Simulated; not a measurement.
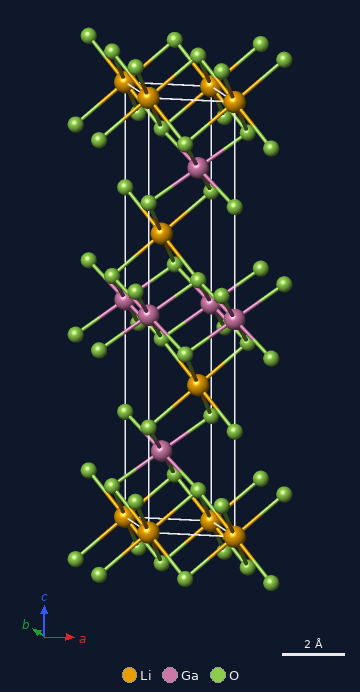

The starting point is a symmetric starting cell of LiGaO2. The picture is a ball-and-stick view of the conventional cell (3 times the calculation's cell), seen slightly off an axis. Lengths and directions refer to the drawn axes.

Theory: DFT LDA, scalar-relativistic, plane waves, PAW. Set-up: plane-wave cutoff 420 eV; k-point mesh 9 × 9 × 9; occupations gaussian; smearing width 0.02 eV; no spin polarisation.

The variant: All lengths are scaled by −1.4 % (volume −4.1 %), the atoms keeping their fractional coordinates. No relaxation follows. The starting cell wasn't computed here and needn't be at equilibrium, so pressure and forces aren't due to the change alone.

**What is the effect?**

Among the bonded contacts that change: Li–O 2.141 → 2.111 Å, Ga–O 2.001 → 1.973 Å. The space group stays R-3m (No. 166). The pressure is 1.3 GPa (not all of it need come from the change, since the unchanged cell can be under pressure at this level too). The principal stresses (compression positive) are 0.1 GPa along c and 1.9 GPa across it. The largest forces, 0.19 eV/Å, act on 2 O atoms of the calculation's cell.

The changed structure in the same view:

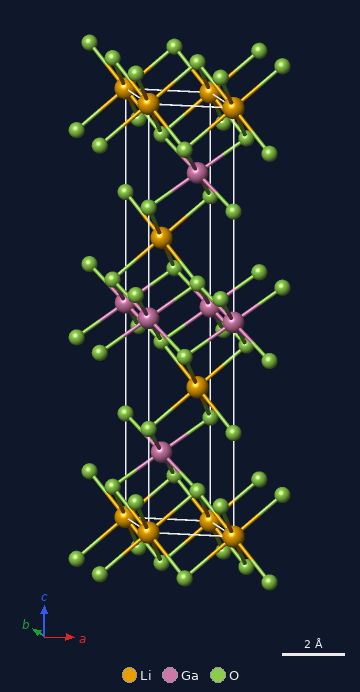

Timing: the LDA single point behind this (4 atoms in its input) took 2.4 s on one thread (processor not recorded). The program was a development build.
